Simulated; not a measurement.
System: ZrS.

```cif
data_structure
_symmetry_space_group_name_H-M 'P 1'
_symmetry_Int_Tables_number 1
_cell_length_a 5.1662
_cell_length_b 5.1662
_cell_length_c 5.1662
_cell_angle_alpha 90.000
_cell_angle_beta 90.000
_cell_angle_gamma 90.000
_cell_volume 137.88
loop_
_atom_site_label
_atom_site_type_symbol
_atom_site_fract_x
_atom_site_fract_y
_atom_site_fract_z
_atom_site_occupancy
Zr1 Zr 0.00000 0.00000 0.00000 1
Zr2 Zr 0.50000 0.50000 0.00000 1
Zr3 Zr 0.50000 0.00000 0.50000 1
Zr4 Zr 0.00000 0.50000 0.50000 1
S1 S 0.50000 0.00000 0.00000 1
S2 S 0.00000 0.50000 0.00000 1
S3 S 0.00000 0.00000 0.50000 1
S4 S 0.50000 0.50000 0.50000 1
```

Space group Fm-3m.

All numbers below come from DFT PBEsol, scalar-relativistic, plane waves, PAW.

**What will maps of the valence pseudo-density and electron localisation function show?**

Zr–S (2.58 Å): the density is about 0.36 e/Å³ at the midpoint; the ELF peaks at about 0.85 in the valence shell of S, 0.8 Å from its nucleus, and is about 0.25 at the midpoint; no shared electron pair shows on this line.

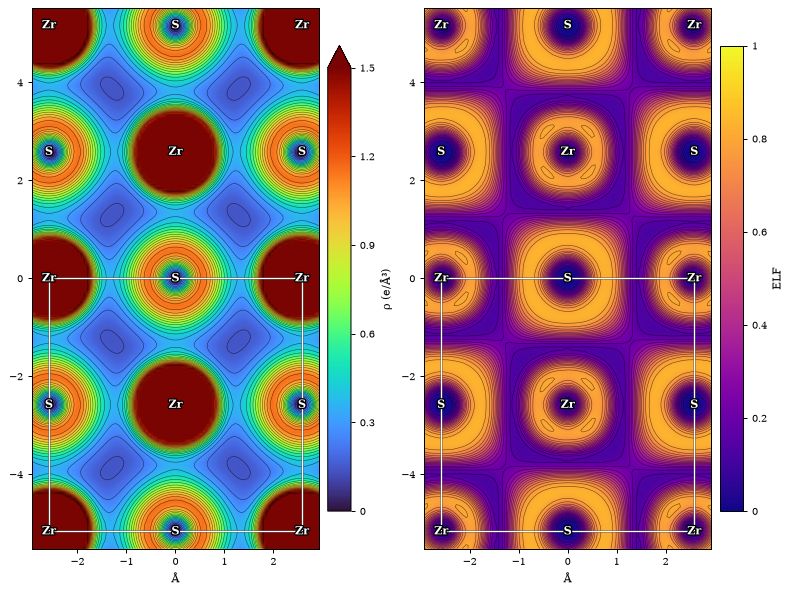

Computed valence pseudo-density and electron localisation function on the (001) plane of the conventional cell, in this order. 

In a PAW calculation such maps are meaningful between the atoms, not at the nuclei.

Timing: a run of the PBEsol single point behind this (2 atoms in its input) took 5.3 s of wall time on one thread of Intel Xeon 6975P-C (Granite Rapids), with a peak memory of 0.47 GiB. Command: `dft run input.yaml --threads 1 --pin off --max-ram 2560MiB --backend cpu --events-out ev --progress --plain --runs-dir out`. The host was shared with other jobs. The program was a development build.
